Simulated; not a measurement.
**Run report: SnP, single-point calculation**

- system: SnP (I4mm, 2 atoms in the cell)
- method: DFT, PBE, plane waves, PAW, no spin polarisation

The structure derives from an entry of the Crystallography Open Database. Figures and captions count atoms from 1; the log counts them from 0 in places.

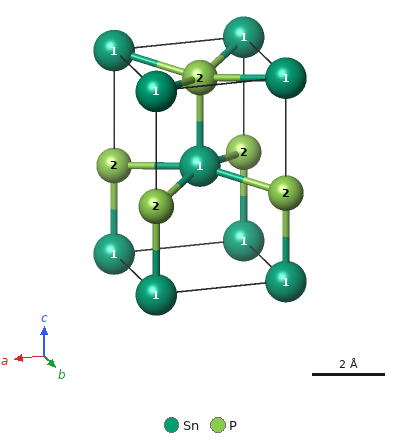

*The structure (ball-and-stick view of the cell 2 times as large as that of the calculation, set on its symmetry axes, seen at an oblique angle; atoms are numbered from 1 in the order of the input). An atom can appear more than once, as a periodic image.*

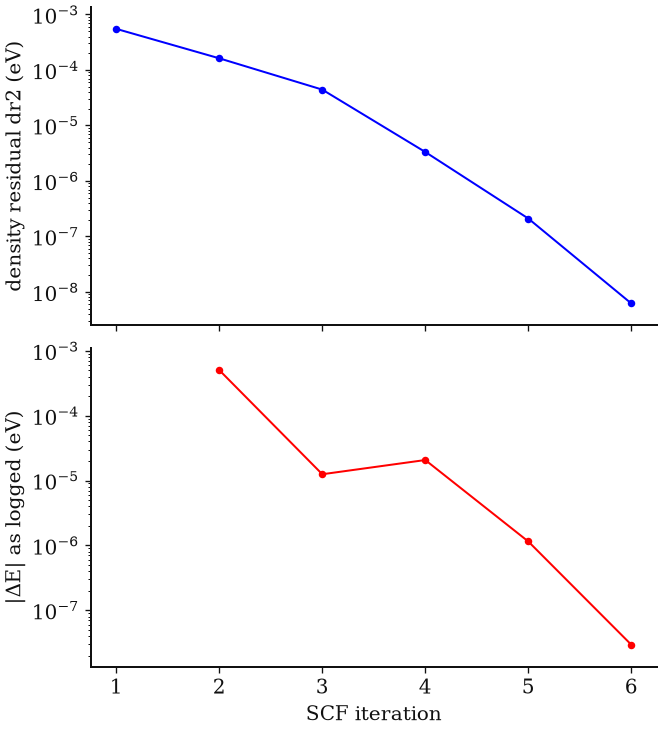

*Convergence of the self-consistent field: density residual dr2 and size of the energy change against the SCF iteration.*

The residual falls at every step.

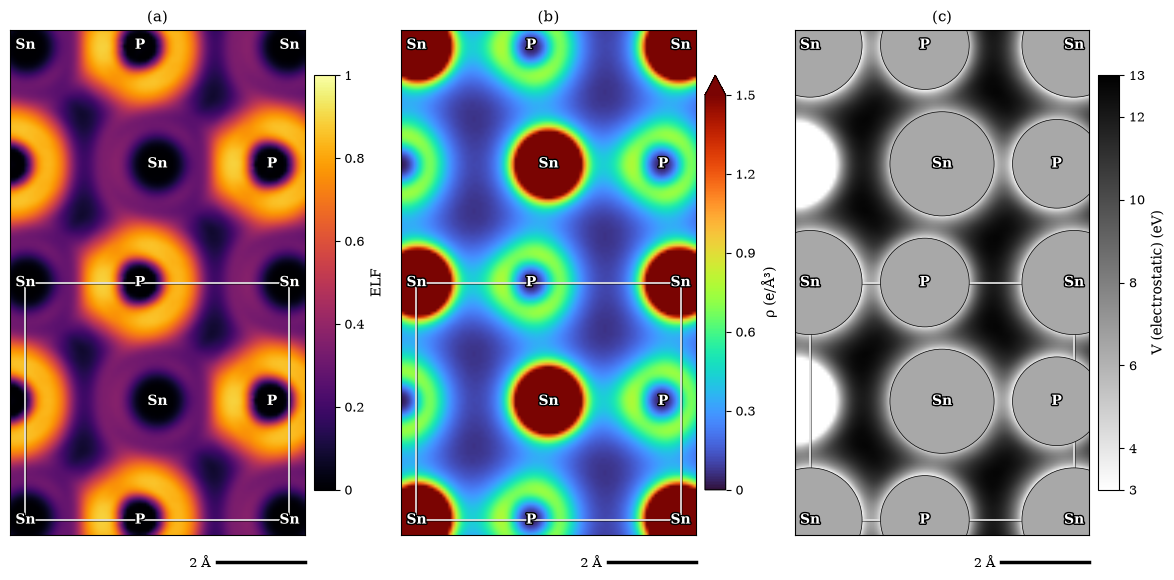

*(a) ELF; (b) valence pseudo-density; (c) electrostatic potential (local pseudopotential plus Hartree) felt by an electron on the (110) plane of the conventional cell. Grey discs, where drawn, cover atomic cores.*

Sn–P (2.61 Å): the density is about 0.43 e/Å³ at the midpoint; the ELF is about 0.65 at the midpoint. Sn–P (2.73 Å): ρ at the midpoint is about 0.35 e/Å³; the ELF is about 0.55 at the midpoint. Away from the nuclei the density in this plane falls to 0.07 e/Å³ at its lowest. Outside the cores the potential energy rises away from the atoms and is highest about 1.9 Å from the nearest atoms; outside the discs it spans about 9 eV, and its zero is arbitrary. In a PAW calculation such maps are meaningful between the atoms, not at the nuclei.

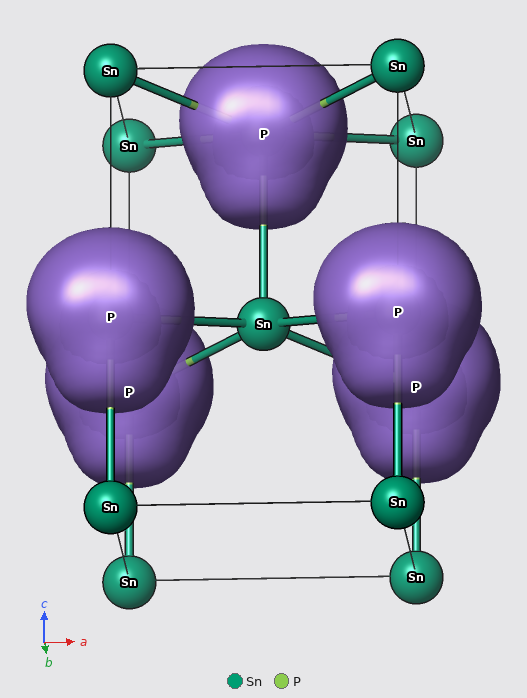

*Isosurface of the ELF at 0.7 (purple), seen at an oblique angle. Core shells and regions of very low density are left out. Sticks mark near contacts. The outline is the cell set on symmetry axes.*

Along the contacts the grid gives the following. Sn–P (2.61 Å): the ELF is about 0.65 at the midpoint. Sn–P (2.73 Å): the ELF is about 0.55 at the midpoint.

These pictures come from the run below.

### The input
```yaml
crystal:
  lattice:
    - [-1.90887335058, 1.90887335058, 3.002238761602]
    - [1.90887335058, -1.90887335058, 3.002238761602]
    - [1.90887335058, 1.90887335058, -3.002238761602]
  atoms:
    - { symbol: Sn, position: [-0.003524274569936, -0.003524274569936, -1.071622355152e-18] }
    - { symbol: P, position: [0.4315242745699, 0.4315242745699, 1.780212383504e-18] }
basis:
  ecutwfc: 420
  ecutrho_ratio: 4
kpoints:
  mp_grid: { grid: [8, 8, 8], shift: [0.5, 0.5, 0.5] }
hamiltonian:
  xc: pbe
scf:
  occupations: { method: gaussian, width: 0.05 }
  mixing: { preconditioner: kerker }
output:
  forces: true
  stress: true
  write_density: true
  write_potential: true
  elf: true
  volumetric_format: npy
```

Run as:
```bash
dft run input.yaml --threads 4 --pin off --max-ram 8192MiB --backend cpu --events-out ev --progress --plain --runs-dir out
```

### What the program printed
```
Engine: dft, aarch64-unknown-linux-gnu
Pseudopotentials: kind: paw
Pseudopotential: Sn, paw, valence charge 14, recommended cutoff 420 eV (normal), Sn.paw
Pseudopotential: P, paw, valence charge 5, recommended cutoff 420 eV (normal), P.paw
Functional definition: PBE
  parameter kappa = 0.804
  parameter beta = 0.06672455060314922
  exchange = pbe_x(kappa = kappa, mu = beta*pi^2/3)
  correlation = pbe_c(beta = beta)
Crystal: 2 atoms, lattice volume = 43.758 Å³
Basis set: ecut = 420 eV, 871 PW (Γ), exchange–correlation on 54×54×54 points (8 copies of the dense FFT grid, shifted against one another)
Bands: 14, of which v1, the nominal top of the filled ones, is band 10 counted from 1 (9 counted from 0)
Symmetry: 8 space group operations
Space group: I4mm (ITA 107), of the structure as read, at distance tolerance 3.5e-5 Å
k-points: 56 of 512 (time reversal used)
Non-local potential: Sn, projectors of the file, l = 0: 2, l = 1: 2, l = 2: 2, l = 3: 2
Non-local potential: P, projectors of the file, l = 0: 2, l = 1: 2, l = 2: 2
PAW form: soft (Blöchl's): semilocal exchange-correlation on the pseudo side does not see the compensation charge
PAW one-centre angular grid: Sn, 590 points (default); XC on 64 Gauss nodes
PAW one-centre angular grid: P, 110 points (default); XC on 64 Gauss nodes
Initial density: superposition of atomic densities (neutral atoms: chi_scale 0, normalization atom), corrected by the library's trained network
Initial wavefunctions: pseudopotential atomic-orbital guess
Functional: x = pbe(κ = 0.804, μ = 0.2195149727645171), c = pbe(β = 0.06672455060314922)
SCF iter   1: F=—  HF=-6779.920699 eV  |F-HF|=—  |Δ(HF+E_count)|=         —  Δρ=1.39e-3  dr2=5.50e-4  ethr=1.77e-3  ⟨swp⟩=6.2  Hψ=5022  notcnv=0
SCF iter   2: F=—  HF=-6779.920195 eV  |F-HF|=—  |Δ(HF+E_count)|=   5.03e-4  Δρ=7.25e-4  dr2=1.62e-4  ethr=2.89e-6  ⟨swp⟩=2.6  Hψ=1894  notcnv=0  defer=3
SCF iter   3: F=—  HF=-6779.920208 eV  |F-HF|=—  |Δ(HF+E_count)|=   1.25e-5  Δρ=3.66e-4  dr2=4.42e-5  ethr=8.51e-7  ⟨swp⟩=2.8  Hψ=1353  notcnv=0  defer=3
SCF iter   4: F=—  HF=-6779.920228 eV  |F-HF|=—  |Δ(HF+E_count)|=   2.07e-5  Δρ=1.03e-4  dr2=3.32e-6  ethr=2.33e-7  ⟨swp⟩=3.0  Hψ=1303  notcnv=0  defer=3
SCF iter   5: F=—  HF=-6779.920227 eV  |F-HF|=—  |Δ(HF+E_count)|=   1.15e-6  Δρ=2.51e-5  dr2=2.10e-7  ethr=1.75e-8  ⟨swp⟩=2.0  Hψ=1290  notcnv=0  defer=3
SCF iter   6: F=-6779.920227 eV  HF=-6779.920227 eV  |F-HF|=2.01e-9  |Δ(HF+E_count)|=   2.95e-8  Δρ=4.09e-6  dr2=6.19e-9  ethr=5.26e-10  ⟨swp⟩=12.0  Hψ=5889  notcnv=0
SCF 1 converged in 6 iterations: F = -6779.920227 eV  dr2 = 6.19e-9
  greatest PAW one-centre occupation: 0.992 electrons in one spin orbital (limit 2), on the Sn atom at site 0 (counted from 0), in its partial waves of l = 2
SCF converged after 6 iterations
Free energy (F): -6779.920227 eV
Harris-Foulkes:  -6779.920227 eV  (|F-HF|=2.01e-9)
Internal energy: -6779.919966 eV  (E = F + TS)
E sigma→0 (E₀):  -6779.920096 eV
Entropy (-TS):   -0.000262 eV (-0.131 meV/atom)
Fermi energy:    10.209165 eV
--- Per-component energies (eV) ---
  E_band       = -73.740651
  E_kinetic    = 256.948070
  E_local      = -978.833151  (includes V_loc(G=0)·N_el)
  E_nonlocal   = 2.005821
  E_hartree    = 583.632587
  E_xc         = -443.960155
  E_vxc        = -156.819217  (∫ρ·V_xc dr)
  E_paw        = -4706.680022  (= ΣΔE_a)
  E_vpaw       = -364.306081  (= ΣTr[D̂ρ^β])
  E_aug_tail   = 0.000002  (compensation charges beyond the density's cutoff)
  E_ewald      = -1493.033118
  E_smearing   = -0.000262  (= −TS)
  E_closure    = 0.000000  (closes the sum)
  Σ components = -6779.920227   (vs F -6779.920227, Δ=0.00e0)
--- Forces (eV/Å), atoms counted from 1 ---
  atom   1  Sn    -0.00000000     0.00000000    -0.07768743
  atom   2  P      0.00000000     0.00000000     0.07767762
  max |Σ_I F_I| component: 9.81e-6 eV/Å
--- Stress (GPa, compression-positive) ---
        3.389959       0.000000      -0.000000
        0.000000       3.389959      -0.000000
       -0.000000       0.000000       2.161776
  P = ⅓ Tr σ = 2.9806 GPa (29.806 kbar)
--- Band table (eV; the first three rows and the last of 56) ---
  k-point 0: bands = ["-11.5299", "-11.5186", "-11.5151", "-11.5027", "-11.4957", "-2.7959", "6.0623", "7.9177", "8.7772", "10.9282", "13.2990", "13.9096", "14.2517", "15.9090"]
  k-point 1: bands = ["-11.5429", "-11.5170", "-11.5104", "-11.4909", "-11.4864", "-1.9534", "4.6502", "6.9358", "7.7988", "9.9162", "13.2059", "13.6223", "14.7401", "17.1365"]
  k-point 2: bands = ["-11.5687", "-11.5174", "-11.5073", "-11.4775", "-11.4670", "-0.7048", "3.9001", "5.9881", "6.1691", "7.9079", "12.4630", "14.9062", "17.4786", "18.6149"]
  k-point 55: bands = ["-11.5671", "-11.5302", "-11.5055", "-11.4706", "-11.4681", "-0.6375", "2.9843", "5.3418", "7.0338", "8.1683", "13.4347", "16.9276", "17.6491", "17.6715"]
```

### File rho_z.tsv
```
# z_ang	rho[e/angstrom^3]
# format = dft-planar-average/11
# lattice	-1.908873351	1.908873351	3.002238762
# lattice	1.908873351	-1.908873351	3.002238762
# lattice	1.908873351	1.908873351	-3.002238762
# sites	2
# site	50	-0.000000000	-0.000000000	-0.021161427
# site	15	0.000000000	0.000000000	2.591077807
0.000000	9.823286e-1
0.149535	9.501910e-1
0.299071	8.625185e-1
0.448606	7.410141e-1
0.598141	6.102487e-1
0.747677	4.889328e-1
0.897212	3.867804e-1
1.046747	3.061512e-1
1.196283	2.452591e-1
1.345818	2.007363e-1
1.495353	1.691310e-1
1.644889	1.476206e-1
1.794424	1.342272e-1
1.943959	1.277834e-1
2.093495	1.277834e-1
2.243030	1.342272e-1
2.392565	1.476206e-1
2.542100	1.691310e-1
2.691636	2.007363e-1
2.841171	2.452591e-1
2.990706	3.061512e-1
3.140242	3.867804e-1
3.289777	4.889328e-1
3.439312	6.102487e-1
3.588848	7.410141e-1
3.738383	8.625185e-1
3.887918	9.501910e-1
```

### File v_z.tsv
```
# z_ang	v_es[eV]	v_tot[eV]
# format = dft-planar-average/11
# xc	pbe
# density_cutoff_ev	1680
# datasets	Sn=:simpson_from_first_knot:soft	P=:simpson_from_first_knot:soft
# lattice	-1.908873351	1.908873351	3.002238762
# lattice	1.908873351	-1.908873351	3.002238762
# lattice	1.908873351	1.908873351	-3.002238762
# sites	2
# site	50	-0.000000000	-0.000000000	-0.021161427
# site	15	0.000000000	0.000000000	2.591077807
0.000000	1.572001e0	-1.207660e1
0.149535	1.603334e0	-1.193129e1
0.299071	1.729583e0	-1.147519e1
0.448606	2.031786e0	-1.066590e1
0.598141	2.597273e0	-9.477193e0
0.747677	3.473902e0	-7.923014e0
0.897212	4.638277e0	-6.069488e0
1.046747	5.994445e0	-4.043114e0
1.196283	7.399676e0	-2.020166e0
1.345818	8.708176e0	-1.788948e-1
1.495353	9.804314e0	1.341907e0
1.644889	1.061320e1	2.451314e0
1.794424	1.111250e1	3.125054e0
1.943959	1.134580e1	3.430437e0
2.093495	1.134580e1	3.430437e0
2.243030	1.111250e1	3.125054e0
2.392565	1.061320e1	2.451314e0
2.542100	9.804314e0	1.341907e0
2.691636	8.708176e0	-1.788948e-1
2.841171	7.399676e0	-2.020166e0
2.990706	5.994445e0	-4.043114e0
3.140242	4.638277e0	-6.069488e0
3.289777	3.473902e0	-7.923014e0
3.439312	2.597273e0	-9.477193e0
3.588848	2.031786e0	-1.066590e1
3.738383	1.729583e0	-1.147519e1
3.887918	1.603334e0	-1.193129e1
```

### Key numbers

```tsv
quantity	value
outcome	converged
space group (tolerance 0.01 Å)	I4mm (107)
electrons treated	19
free energy	−6779.9202 eV
Fermi energy	10.209 eV
pressure	2.98 GPa
largest force (length of the vector)	0.078 eV/Å
hardware	4 threads of Arm Neoverse V2, 24 GiB of memory available, shared host
wall time	1.1 s (CPU time 3.9 s)
peak memory	0.34 GiB
```

Settings chosen away from the usual ones: kpoints.mp_grid.shift = [0.5, 0.5, 0.5], scf.mixing.preconditioner = "kerker".
